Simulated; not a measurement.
# LiCaAlF6: field-gradient calculation (part 1 of 2)

- system: LiCaAlF6 (P-31c, 18 atoms in the cell)
- method: DFT, PBE, plane waves, PAW, no spin polarisation

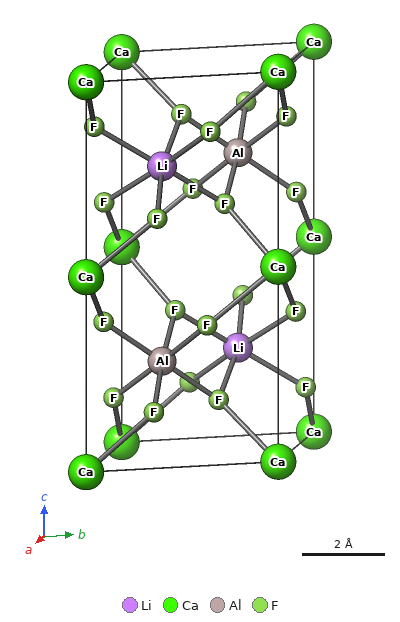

Fig. 1: The structure as given in the input (ball-and-stick view of the cell of the calculation, seen slightly off an axis). Near neighbours in the crystal (not all of them lie inside the picture): Li has 6 F at 2.00 Å; Ca has 6 F at 2.27 Å; Al has 6 F at 1.82 Å; F has 1 Al at 1.82 Å, 1 Ca at 2.27 Å and 1 Li at 2.00 Å.

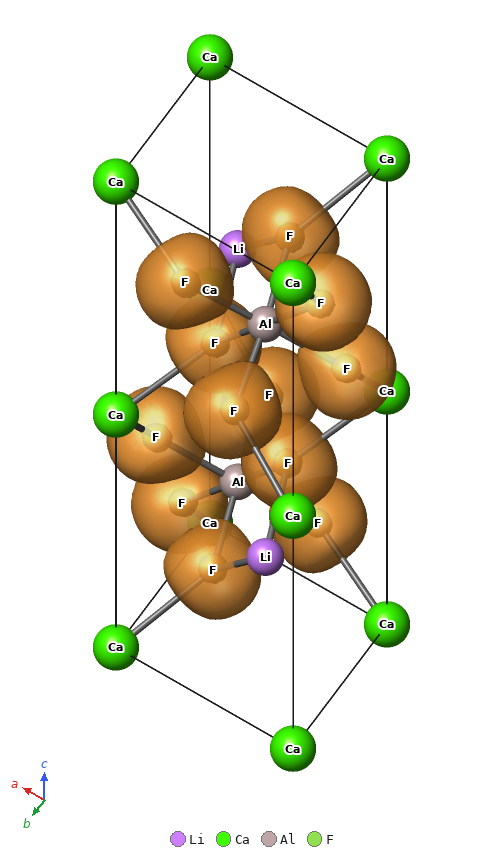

Fig. 2: Isosurface of the ELF at 0.65 (orange), seen at an oblique angle. Core shells and regions of very low density are left out. Sticks mark near contacts. The outline is the cell set on symmetry axes. Values along the shortest contacts: Al–F (1.82 Å): the ELF is about 0.75 at the midpoint. Li–F (2.00 Å): the ELF is about 0.40 at the midpoint. In a PAW calculation such maps are meaningful between the atoms, not at the nuclei.

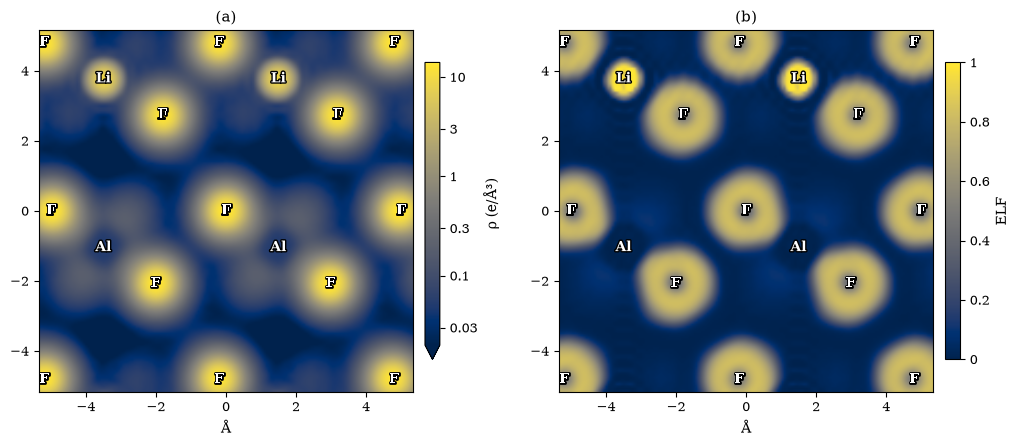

Fig. 3: (a) valence charge density (pseudo); (b) ELF on the (010) plane of the conventional cell. The section cuts through Li, Al and F sites. Al–F (1.82 Å): ρ is about 0.6 e/Å³ halfway; the ELF is about 0.75 at the midpoint. Li–F (2.00 Å): ρ is about 0.27 e/Å³ halfway; the ELF is about 0.40 at the midpoint. Away from the nuclei the density in this plane falls to 0.008 e/Å³ at its lowest. The strong features right at Li lie inside the PAW spheres (semicore, d or f shells) and say nothing about bonding.

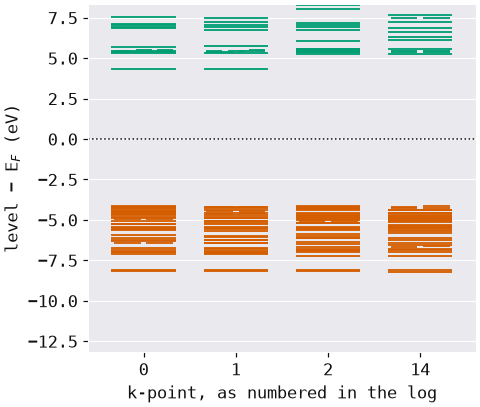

Fig. 4: Kohn–Sham levels near the Fermi level (dotted) at the few k-points that the log prints; levels within 0.02 eV of each other stand side by side. Among these points the highest filled and lowest empty levels are 8.49 eV apart; the gap on the full mesh, 8.26 eV, has an edge at a point that isn't printed.

The input and output of the run follow.

### Input file
```yaml
crystal:
  lattice:
    - [4.996, 0.0, 0.0]
    - [-2.498, 4.3266629173, 0.0]
    - [0.0, 0.0, 9.636]
  atoms:
    - { symbol: Li, position: [0.3333333333, 0.6666666667, 0.25] }
    - { symbol: Li, position: [0.6666666667, 0.3333333333, 0.75] }
    - { symbol: Ca, position: [0.0, 0.0, 0.0] }
    - { symbol: Ca, position: [0.0, 0.0, 0.5] }
    - { symbol: Al, position: [0.6666666667, 0.3333333333, 0.25] }
    - { symbol: Al, position: [0.3333333333, 0.6666666667, 0.75] }
    - { symbol: F, position: [0.3749284583, 0.0268142411, 0.142217868] }
    - { symbol: F, position: [0.9731857589, 0.3481142172, 0.142217868] }
    - { symbol: F, position: [0.6518857828, 0.6250715417, 0.142217868] }
    - { symbol: F, position: [0.9731857589, 0.6250715417, 0.357782132] }
    - { symbol: F, position: [0.6518857828, 0.0268142411, 0.357782132] }
    - { symbol: F, position: [0.3749284583, 0.3481142172, 0.357782132] }
    - { symbol: F, position: [0.6250715417, 0.9731857589, 0.857782132] }
    - { symbol: F, position: [0.0268142411, 0.6518857828, 0.857782132] }
    - { symbol: F, position: [0.3481142172, 0.3749284583, 0.857782132] }
    - { symbol: F, position: [0.0268142411, 0.3749284583, 0.642217868] }
    - { symbol: F, position: [0.3481142172, 0.9731857589, 0.642217868] }
    - { symbol: F, position: [0.6250715417, 0.6518857828, 0.642217868] }
kpoints:
  mp_grid: { grid: [5, 5, 2], shift: [0.5, 0.5, 0.5] }
scf:
  occupations: { method: fermi_dirac, width: 0.02 }
  lower_state_search: "off"
hamiltonian:
  xc: pbe
  pseudopotentials: { kind: paw }
output:
  forces: true
  stress: true
  populations: true
  efg:
    quadrupole_moments_barn: { Li: -0.0401, Ca: -0.0408, Al: 0.1466 }
    contact_densities: true
  write_density: true
  write_potential: true
  elf: true
  volumetric_format: npy
```

Launched with:
```bash
dft run input.yaml --threads 1 --pin off --max-ram 3072MiB --backend cpu --events-out ev --progress --plain --runs-dir out
```

### Log
```
Warning: crystal.symmetry: narrowed to the stabiliser of the k-point mesh — unitary ops 12 → 4; excluded 8 operations that carry a point of the 5×5×2 mesh (shift [0.5, 0.5, 0.5]) off the mesh (the run samples exactly the mesh kpoints.mp_grid names, as under crystal.symmetry.detect: false, and its converged state has the mesh's symmetry, not the crystal's; ε∞, the Born charges and the force constants of a linear response (`dielectric:` by the response, `phonons.method: dfpt`) are averaged over those of the crystal's operations that the state keeps within a tolerance, where `mesh_tensors`, `unaveraged_element` or `gamma_mean_max_change_ev_ang2` stands beside them; a row that `dielectric.field_direction` solves alone is averaged likewise, with nothing beside; a Γ-centred mesh of equal divisions is mapped onto itself by every operation and keeps the whole group, as does a half-shifted one under kpoints.further_shifts: images)
Engine: dft, aarch64-unknown-linux-gnu
Pseudopotentials: kind: paw
Pseudopotential: Li, paw, valence charge 3, recommended cutoff 420 eV (normal), Li.paw
Pseudopotential: Ca, paw, valence charge 10, recommended cutoff 420 eV (normal), Ca.paw
Pseudopotential: Al, paw, valence charge 3, recommended cutoff 420 eV (normal), Al.paw
Pseudopotential: F, paw, valence charge 7, recommended cutoff 420 eV (normal), F.paw
Functional definition: PBE
  parameter kappa = 0.804
  parameter beta = 0.06672455060314922
  exchange = pbe_x(kappa = kappa, mu = beta*pi^2/3)
  correlation = pbe_c(beta = beta)
Crystal: 18 atoms, lattice volume = 208.292 Å³
Basis set: ecut = 420 eV, 4071 PW (Γ), exchange–correlation on 72×72×144 points (8 copies of the dense FFT grid, shifted against one another)
Bands: 76, of which v1, the nominal top of the filled ones, is band 58 counted from 1 (57 counted from 0)
Symmetry: 4 space group operations
k-points: 15 of 50
Non-local potential: Li, projectors of the file, l = 0: 3, l = 1: 2, l = 2: 1
Non-local potential: Ca, projectors of the file, l = 0: 3, l = 1: 2, l = 2: 2
Non-local potential: Al, projectors of the file, l = 0: 2, l = 1: 2, l = 2: 1
Non-local potential: F, projectors of the file, l = 0: 2, l = 1: 2, l = 2: 1
PAW form: soft (Blöchl's): semilocal exchange-correlation on the pseudo side does not see the compensation charge
PAW one-centre angular grid: Li, 110 points (default); XC on 64 Gauss nodes
PAW one-centre angular grid: Ca, 110 points (default); XC on 64 Gauss nodes
PAW one-centre angular grid: Al, 110 points (default); XC on 64 Gauss nodes
PAW one-centre angular grid: F, 110 points (default); XC on 64 Gauss nodes
Initial density: superposition of atomic densities (neutral atoms: chi_scale 0, normalization atom), corrected by the library's trained network
Initial wavefunctions: pseudopotential atomic-orbital guess
Functional: x = pbe(κ = 0.804, μ = 0.2195149727645171), c = pbe(β = 0.06672455060314922)
SCF iter   1: F=—  HF=-14849.385586 eV  |F-HF|=—  |Δ(HF+E_count)|=         —  Δρ=8.66e-4  dr2=7.19e-4  ethr=1.77e-3  ⟨swp⟩=9.1  Hψ=6035  notcnv=0  defer=36
preconditioner: auto → Resta (q_TF=auto, 2.475 Å⁻¹)  ε∞=3.1  [insulator: Δε(μ)=8.259 eV  Ē_g=18.385 eV  σ=0.020 eV  W_gap=1.00  n_scr=48 (ndim 8)  ℏωp=26.7 eV  f_vac=0.090  D(μ)=0.00/eV (n_scr^D=0)  ε∞_Penn≈3.1]
SCF iter   2: F=—  HF=-14849.387114 eV  |F-HF|=—  |Δ(HF+E_count)|=   1.53e-3  Δρ=4.90e-4  dr2=3.24e-4  ethr=6.20e-7  ⟨swp⟩=2.3  Hψ=2238  notcnv=0  defer=154
SCF iter   3: F=—  HF=-14849.387515 eV  |F-HF|=—  |Δ(HF+E_count)|=   4.01e-4  Δρ=1.62e-4  dr2=5.09e-5  ethr=2.79e-7  ⟨swp⟩=2.0  Hψ=1276  notcnv=0  defer=154
SCF iter   4: F=—  HF=-14849.387550 eV  |F-HF|=—  |Δ(HF+E_count)|=   3.55e-5  Δρ=4.53e-5  dr2=2.74e-6  ethr=4.39e-8  ⟨swp⟩=2.1  Hψ=1581  notcnv=0  defer=154
SCF iter   5: F=—  HF=-14849.387551 eV  |F-HF|=—  |Δ(HF+E_count)|=   4.55e-7  Δρ=2.65e-5  dr2=8.49e-7  ethr=2.36e-9  ⟨swp⟩=2.0  Hψ=1790  notcnv=0  defer=154
SCF iter   6: F=—  HF=-14849.387551 eV  |F-HF|=—  |Δ(HF+E_count)|=   9.68e-8  Δρ=9.98e-6  dr2=1.48e-7  ethr=7.32e-10  ⟨swp⟩=2.0  Hψ=1365  notcnv=0  defer=154
SCF iter   7: F=-14849.387551 eV  HF=-14849.387551 eV  |F-HF|=1.52e-8  |Δ(HF+E_count)|=   2.66e-8  Δρ=3.35e-6  dr2=2.50e-8  ethr=8.62e-11  ⟨swp⟩=15.0  Hψ=7752  notcnv=0
SCF 1 converged in 7 iterations: F = -14849.387551 eV  dr2 = 2.50e-8
  greatest PAW one-centre occupation: 1.000 electrons in one spin orbital (limit 2), on the Li atom at site 1 (counted from 0), in its partial waves of l = 0
SCF converged after 7 iterations
Free energy (F): -14849.387551 eV
Harris-Foulkes:  -14849.387551 eV  (|F-HF|=1.52e-8)
Internal energy: -14849.387551 eV  (E = F + TS)
E sigma→0 (E₀):  -14849.387551 eV
Fermi energy:    5.538007 eV
--- Per-component energies (eV) ---
  E_band       = -927.069200
  E_kinetic    = 3151.540377
  E_local      = -8773.264823  (includes V_loc(G=0)·N_el)
  E_nonlocal   = 959.644790
  E_hartree    = 3181.292771
  E_xc         = -1343.116961
  E_vxc        = -1668.551509  (∫ρ·V_xc dr)
  E_paw        = -5103.526666  (= ΣΔE_a)
  E_vpaw       = -959.050322  (= ΣTr[D̂ρ^β])
  E_aug_tail   = 0.025283  (compensation charges beyond the density's cutoff)
  E_ewald      = -6921.982322
  E_smearing   = -0.000000  (= −TS)
  E_closure    = 0.000000  (closes the sum)
  Σ components = -14849.387551   (vs F -14849.387551, Δ=0.00e0)
--- Forces (eV/Å), atoms counted from 1 ---
  atom   1  Li    -0.00000290     0.00000167    -0.00000000
  atom   2  Li     0.00000290    -0.00000167     0.00000000
  atom   3  Ca     0.00000000     0.00000000     0.00000000
  atom   4  Ca     0.00000000     0.00000000    -0.00000000
  atom   5  Al    -0.00000138     0.00000080     0.00000000
  atom   6  Al     0.00000138    -0.00000080    -0.00000000
  atom   7  F      0.00171289    -0.00791084     0.00294600
  atom   8  F      0.00600357     0.00543556     0.00294457
  atom   9  F     -0.00770671     0.00247703     0.00294478
  atom  10  F      0.00770743     0.00247201    -0.00294600
  atom  11  F     -0.00170554    -0.00791703    -0.00294457
  atom  12  F     -0.00599853     0.00543569    -0.00294478
  atom  13  F     -0.00171289     0.00791084    -0.00294600
  atom  14  F     -0.00600357    -0.00543556    -0.00294457
  atom  15  F      0.00770671    -0.00247703    -0.00294478
  atom  16  F     -0.00770743    -0.00247201     0.00294600
  atom  17  F      0.00170554     0.00791703     0.00294457
  atom  18  F      0.00599853    -0.00543569     0.00294478
  max |Σ_I F_I| component: 2.60e-18 eV/Å
--- Stress (GPa, compression-positive) ---
        3.334370       0.000550      -0.000102
        0.000550       3.335005      -0.000177
       -0.000102      -0.000177       3.024683
  P = ⅓ Tr σ = 3.2314 GPa (32.314 kbar)
```

Timing: the run behind this (18 atoms in its input) took 19 s on one thread of Arm Neoverse V2. The host was shared, so the time is rough. The program was a development build.
